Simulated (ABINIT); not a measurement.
## Single-point calculation of C

- system: C (2 atoms in the cell)
- method: Kohn-Sham DFT of a periodic cell, PBE, JTH PAW PBE v2.0, no spin polarisation (ABINIT 10.8.3)

The structure derives from an entry of the Crystallography Open Database.

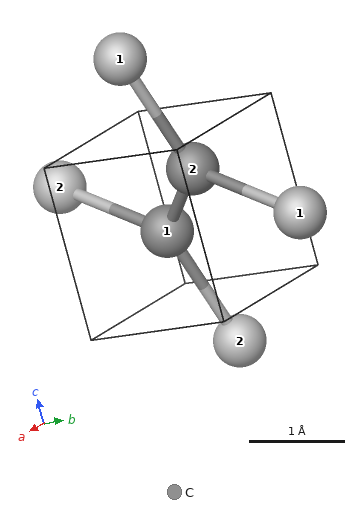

*The structure as given in the input (ball-and-stick view of the cell of the calculation, set on other vectors, seen slightly off an axis; neighbours outside the cell are drawn fainter; atoms are numbered from 1 in the order of the input). An atom can appear more than once, as a periodic image.*

Near neighbours in the periodic cell (some may lie outside the picture): C has 3 C at 1.20 to 1.66 Å.

The input:
```
# Pseudopotentials
pp_dirpath "./"
pseudos "C.GGA_PBE-JTH.xml"

# Structure
structure "poscar:POSCAR"
natom 2
chkprim 0
chksymtnons 0
tolsym 1.0e-6

# Plane-wave basis
ecut 19.0
pawecutdg 38.0
pawxcdev 0
pawovlp -1

# k points
kptopt 1
ngkpt 13 13 13
nshiftk 1
shiftk 0.0 0.0 0.0

# Exchange and correlation
ixc 11

# Bands and occupations
nband 8
occopt 3
tsmear 0.00183747

# SCF cycle
nstep 100
tolvrs 1.0e-9

# Output
iomode 3
prtwf 0
prtden 0
prteig 0
prtebands 0
enunit 1
```

File POSCAR:
```
C
1.0
    0.0000000000      1.7834000000      1.7834000000
    1.7834000000      0.0000000000      1.7834000000
    1.7834000000      1.7834000000      0.0000000000
C
2
Direct
    0.4924823900      0.3883829500      0.4666611300  C
    0.7575176100      0.8616170500      0.7833388700  C
```

Run on 1 thread of Arm Neoverse V1, 24 GiB of memory available, shared host.

Launch command:
```bash
abinit run.abi > log 2>&1
```

The program's output:
```
.Version 10.8.3 of ABINIT
 Symmetries : space group P-1 (#  2); Bravais aP (primitive triclinic)
================================================================================
 Values of the parameters that define the memory need of the present run
     intxc =       0    ionmov =       0      iscf =      17    lmnmax =       8
     lnmax =       4     mgfft =      20  mpssoang =       2    mqgrid =    3001
     natom =       2  nloc_mem =       2    nspden =       1   nspinor =       1
    nsppol =       1      nsym =       2    n1xccc =       1    ntypat =       1
    occopt =       3   xclevel =       2
       mpw =         314          nfft =        8000          nkpt =        1099
 PAW method is used; the additional fine FFT grid is defined by:
   mgfftf=        30    nfftf =     27000
================================================================================
================================================================================

--------------------------------------------------------------------------------
------------- Echo of variables that govern the present computation ------------
--------------------------------------------------------------------------------
 -outvars: echo values of preprocessed input variables --------
            acell      1.0000000000E+00  1.0000000000E+00  1.0000000000E+00 Bohr
              amu      1.20110000E+01
          chkprim           0
      chksymtnons           0
             ecut      1.90000000E+01 Hartree
           enunit           1
                       outvar_i_n : Printing only first  50 k-points.
              ixc          11
                       outvar_i_n : Printing only first  50 k-points.
         kptrlatt       13    0    0      0   13    0      0    0   13
          kptrlen      6.19592254E+01
            natom           2
            nband           8
            ngfft          20      20      20
          ngfftdg          30      30      30
             nkpt        1099
            nstep         100
             nsym           2
           ntypat           1
                       prtocc : prtvol=0, do not print more k-points.
           occopt           3
        pawecutdg      3.80000000E+01 Hartree
          pawovlp     -1.0000000000E+00
         pawxcdev           0
           prtden           0
        prtebands           0
           prteig           0
            prtwf           0
            rprim      0.0000000000E+00  3.3701375729E+00  3.3701375729E+00
                       3.3701375729E+00  0.0000000000E+00  3.3701375729E+00
                       3.3701375729E+00  3.3701375729E+00  0.0000000000E+00
          spgroup           2
           tolsym      1.00000000E-06
           tolvrs      1.00000000E-09
           tsmear      1.83747000E-03 Hartree
            typat      1  1
           useylm           1
                       outvars : Printing only first  50 k-points.
           xangst      1.5248856123E+00  1.7105365536E+00  1.5709352474E+00
                       2.9336143877E+00  2.7479634464E+00  2.8875647526E+00
            xcart      2.8816161805E+00  3.2324456146E+00  2.9686373790E+00
                       5.5437277518E+00  5.1928983178E+00  5.4567065533E+00
             xred      4.9248239000E-01  3.8838295000E-01  4.6666113000E-01
                       7.5751761000E-01  8.6161705000E-01  7.8333887000E-01
            znucl        6.00000

================================================================================

 chkinp: Checking input parameters for consistency.

================================================================================
== DATASET  1 ==================================================================

--- !DatasetInfo
iteration_state: {dtset: 1, }
dimensions: {natom: 2, nkpt: 1099, mband: 8, nsppol: 1, nspinor: 1, nspden: 1, mpw: 314, }
cutoff_energies: {ecut:  19.0, pawecutdg:  38.0, }
electrons: {nelect:   8.00000000E+00, charge:   0.00000000E+00, occopt:   3.00000000E+00, tsmear:   1.83747000E-03, }
meta: {optdriver: 0, ionmov: 0, optcell: 0, iscf: 17, paral_kgb: 0, }
...

 Exchange-correlation functional for the present dataset will be:
  GGA: Perdew-Burke-Ernzerhof functional - ixc=11
  J.P.Perdew, K.Burke, M.Ernzerhof, PRL 77, 3865 (1996)

 Real(R)+Recip(G) space primitive vectors, cartesian coordinates (Bohr,Bohr^-1):
 R(1)=  0.0000000  3.3701376  3.3701376  G(1)= -0.1483619  0.1483619  0.1483619
 R(2)=  3.3701376  0.0000000  3.3701376  G(2)=  0.1483619 -0.1483619  0.1483619
 R(3)=  3.3701376  3.3701376  0.0000000  G(3)=  0.1483619  0.1483619 -0.1483619
 Unit cell volume ucvol=  7.6554881E+01 bohr^3
 Angles (23,13,12)=  6.00000000E+01  6.00000000E+01  6.00000000E+01 degrees

 Coarse grid specifications (used for wave-functions):

 getcut: wavevector=  0.0000  0.0000  0.0000  ngfft=  20  20  20
         ecut(hartree)=     19.000   => boxcut(ratio)=   2.13858

 Fine grid specifications (used for densities):

 getcut: wavevector=  0.0000  0.0000  0.0000  ngfft=  30  30  30
         ecut(hartree)=     38.000   => boxcut(ratio)=   2.27083

 getcut : COMMENT -
  Note that boxcut > 2.2 ; recall that boxcut=Gcut(box)/Gcut(sphere) = 2
  is sufficient for exact treatment of convolution.
  Such a large boxcut is a waste : you could raise ecut
  e.g. ecut=   48.988150 Hartrees makes boxcut=2

--- Pseudopotential description ------------------------------------------------
- pspini: atom type   1  psp file is ./C.GGA_PBE-JTH.xml
 Pseudopotential format is: paw10
 basis_size (lnmax)=  4 (lmn_size=  8), orbitals=   0   0   1   1
 Spheres core radius: rc_sph= 1.50736703
 Shapefunction is SIN type: shapef(r)=[sin(pi*r/rshp)/(pi*r/rshp)]**2
 Radius for shape functions =  1.30052589
 Compensation charge density is not taken into account in XC energy/potential

   6.99883411E+01                                ecore*ucvol(ha*bohr**3)
--------------------------------------------------------------------------------

================================================================================

--- !BeginCycle
iteration_state: {dtset: 1, }
solver: {iscf: 17, nstep: 100, nline: 4, wfoptalg: 10, }
tolerances: {tolvrs: 1.00E-09, }
...

     iter   Etot(hartree)      deltaE(h)  residm     nres2
 ETOT  1  -11.349861694584    -1.135E+01 5.104E-01 1.954E+01
 ETOT  2  -11.343815110045     6.047E-03 3.531E-02 1.534E+00
 ETOT  3  -11.341048117494     2.767E-03 5.480E-03 2.510E-02
 ETOT  4  -11.341117563638    -6.945E-05 2.221E-03 1.931E-03
 ETOT  5  -11.341120716425    -3.153E-06 1.459E-03 2.627E-04
 ETOT  6  -11.341120765424    -4.900E-08 3.294E-04 1.052E-05
 ETOT  7  -11.341120783097    -1.767E-08 5.452E-04 2.276E-07
 ETOT  8  -11.341120783540    -4.428E-10 2.873E-04 1.981E-08
 ETOT  9  -11.341120783511     2.888E-11 5.928E-04 9.848E-10

 At SCF step    9       nres2   =  9.85E-10 < tolvrs=  1.00E-09 =>converged.

 Cartesian components of stress tensor (hartree/bohr^3)
  sigma(1 1)= -2.10706609E-03  sigma(3 2)= -7.34386382E-04
  sigma(2 2)= -4.63265985E-03  sigma(3 1)= -2.43760020E-03
  sigma(3 3)= -2.29250126E-03  sigma(2 1)= -8.81073561E-04

--- !ResultsGS
iteration_state: {dtset: 1, }
comment   : Summary of ground state results
lattice_vectors:
- [  0.0000000,   3.3701376,   3.3701376, ]
- [  3.3701376,   0.0000000,   3.3701376, ]
- [  3.3701376,   3.3701376,   0.0000000, ]
lattice_lengths: [   4.76609,    4.76609,    4.76609, ]
lattice_angles: [ 60.000,  60.000,  60.000, ] # degrees, (23, 13, 12)
lattice_volume:   7.6554881E+01
convergence: {deltae:  2.888E-11, res2:  9.848E-10, residm:  5.928E-04, diffor: null, }
etotal    :  -1.13411208E+01
entropy   :   0.00000000E+00
fermie    :   3.98141727E-01
cartesian_stress_tensor: # hartree/bohr^3
- [ -2.10706609E-03,  -8.81073561E-04,  -2.43760020E-03, ]
- [ -8.81073561E-04,  -4.63265985E-03,  -7.34386382E-04, ]
- [ -2.43760020E-03,  -7.34386382E-04,  -2.29250126E-03, ]
pressure_GPa:   8.8579E+01
xred      :
- [  4.9248E-01,   3.8838E-01,   4.6666E-01,  C]
- [  7.5752E-01,   8.6162E-01,   7.8334E-01,  C]
cartesian_forces: # hartree/bohr
- [  1.49899846E-01,  -2.32688770E-01,   1.32219749E-01, ]
- [ -1.49899846E-01,   2.32688770E-01,  -1.32219749E-01, ]
force_length_stats: {min:   3.06750859E-01, max:   3.06750859E-01, mean:   3.06750859E-01, }
...

 Integrated electronic density in atomic spheres:
 ------------------------------------------------
 Atom  Sphere_radius  Integrated_density
    1        1.50737          2.82650135
    2        1.50737          2.83138870

================================================================================

 ----iterations are completed or convergence reached----

 Mean square residual over all n,k,spin=   11.694E-08; max=  59.278E-05
 reduced coordinates (array xred) for    2 atoms
       0.492482390000      0.388382950000      0.466661130000
       0.757517610000      0.861617050000      0.783338870000
 rms dE/dt=  6.0456E-01; max dE/dt=  9.5078E-01; dE/dt below (all hartree)
    1       0.338594423558     -0.950781846568      0.279010062116
    2      -0.338594423558      0.950781846568     -0.279010062116

 cartesian coordinates (angstrom) at end:
    1      1.52488561227200     1.71053655356800     1.57093524735600
    2      2.93361438772800     2.74796344643200     2.88756475264400

 cartesian forces (hartree/bohr) at end:
    1      0.14989984624395    -0.23268876986417     0.13221974857652
    2     -0.14989984624395     0.23268876986417    -0.13221974857652
 frms,max,avg= 1.7710269E-01 2.3268877E-01   0.000E+00  0.000E+00  0.000E+00 h/b

 cartesian forces (eV/Angstrom) at end:
    1      7.70816001347461   -11.96533763305304     6.79901283761569
    2     -7.70816001347461    11.96533763305304    -6.79901283761569
 frms,max,avg= 9.1069865E+00 1.1965338E+01   0.000E+00  0.000E+00  0.000E+00 e/A
 length scales=  1.000000000000  1.000000000000  1.000000000000 bohr
              =  0.529177210544  0.529177210544  0.529177210544 angstroms
 Fermi (or HOMO) energy (eV) =  10.83399   Average Vxc (eV)= -13.38691
 Eigenvalues (   eV  ) for nkpt=1099  k points:
 kpt#   1, nband=  8, wtk=  0.00046, kpt=  0.0000  0.0000  0.0000 (reduced coord)
 -11.49512    4.23584   10.42160   11.47016   13.75198   18.59419   20.37446   25.41243
 prteigrs : prtvol=0 or 1, do not print more k-points.

--- !EnergyTerms
iteration_state     : {dtset: 1, }
comment             : Components of total free energy in Hartree
kinetic             :  7.11324222638993E+00
hartree             :  1.07097223438552E+00
xc                  : -4.36666372741982E+00
Ewald energy        : -1.24846434082131E+01
psp_core            :  9.14224415185389E-01
local_psp           : -5.18396506670862E+00
PAW spherical_terms :  1.59577979124842E+00
internal            : -1.13410535351322E+01
'-kT*entropy'       : -6.75474873240129E-05
total_energy        : -1.13411210826196E+01
total_energy_eV     : -3.08607626241599E+02
...

--- !EnergyTermsDC
iteration_state     : {dtset: 1, }
comment             : '"Double-counting" decomposition of free energy'
band_energy         :  3.08755003997235E-01
Ewald energy        : -1.24846434082131E+01
psp_core            :  9.14224415185389E-01
xc_dc               : -9.00113468910448E-01
PAW spherical_terms :  8.20724221917198E-01
internal            : -1.13410532360237E+01
'-kT*entropy'       : -6.75474873240129E-05
total_energy_dc     : -1.13411207835110E+01
total_energy_dc_eV  : -3.08607618102441E+02
...

--- !EnergyTermsWithPAWCore
iteration_state     : {dtset: 1, }
comment             : 'Components of total free energy, including PAW core contributions'
Total energy        : -7.60549553931804E+01
Total energy DC     : -7.60549550940718E+01
Total energy (eV)   : -2.06956076712469E+03
Total energy DC (eV): -2.06956075898553E+03
...

 Cartesian components of stress tensor (hartree/bohr^3)
  sigma(1 1)= -2.10706609E-03  sigma(3 2)= -7.34386382E-04
  sigma(2 2)= -4.63265985E-03  sigma(3 1)= -2.43760020E-03
  sigma(3 3)= -2.29250126E-03  sigma(2 1)= -8.81073561E-04

-Cartesian components of stress tensor (GPa)         [Pressure=  8.8579E+01 GPa]
- sigma(1 1)= -6.19920247E+01  sigma(3 2)= -2.16063933E+01
- sigma(2 2)= -1.36297558E+02  sigma(3 1)= -7.17166740E+01
- sigma(3 3)= -6.74477156E+01  sigma(2 1)= -2.59220791E+01

== END DATASET(S) ==============================================================
================================================================================

 -outvars: echo values of variables after computation  --------
            acell      1.0000000000E+00  1.0000000000E+00  1.0000000000E+00 Bohr
           etotal     -1.1341120784E+01
            fcart      1.4989984624E-01 -2.3268876986E-01  1.3221974858E-01
                      -1.4989984624E-01  2.3268876986E-01 -1.3221974858E-01
            rprim      0.0000000000E+00  3.3701375729E+00  3.3701375729E+00
                       3.3701375729E+00  0.0000000000E+00  3.3701375729E+00
                       3.3701375729E+00  3.3701375729E+00  0.0000000000E+00
           strten     -2.1070660927E-03 -4.6326598508E-03 -2.2925012552E-03
                      -7.3438638157E-04 -2.4376002025E-03 -8.8107356120E-04
           xangst      1.5248856123E+00  1.7105365536E+00  1.5709352474E+00
                       2.9336143877E+00  2.7479634464E+00  2.8875647526E+00
             xred      4.9248239000E-01  3.8838295000E-01  4.6666113000E-01
                       7.5751761000E-01  8.6161705000E-01  7.8333887000E-01
 Calculation completed.
```

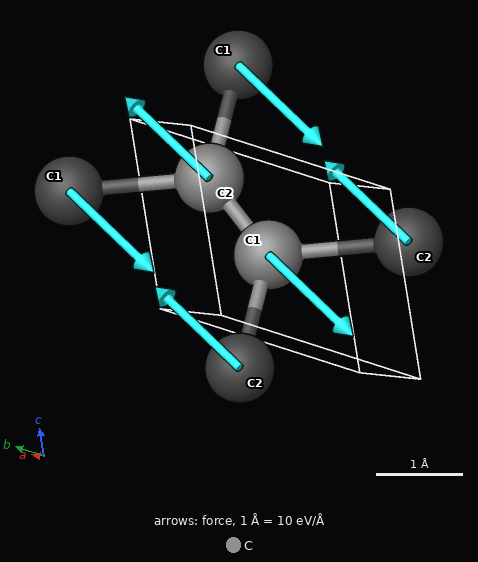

*Forces on the atoms as teal arrows (ball-and-stick view of the cell of the calculation, set on other vectors, seen at an oblique angle; neighbours outside the cell are drawn fainter; atoms are numbered from 1 in the order of the input).*

The largest act on C1, C2 (15.77 eV/Å). The geometry is not a stationary point of this energy.

Results in brief:

- outcome: converged
- space group (tolerance 0.01 Å): P-1 (2)
- electrons treated: 8
- free energy: −308.6076 eV
- Fermi energy: 10.834 eV
- gap on the k-point mesh: none (metallic)
- pressure: 88.58 GPa
- largest force (length of the vector): 15.774 eV/Å
- wall time: 55 s
- peak memory: 0.16 GiB

Remarks:

Points of doubt noted for this run: PAW spheres overlap.
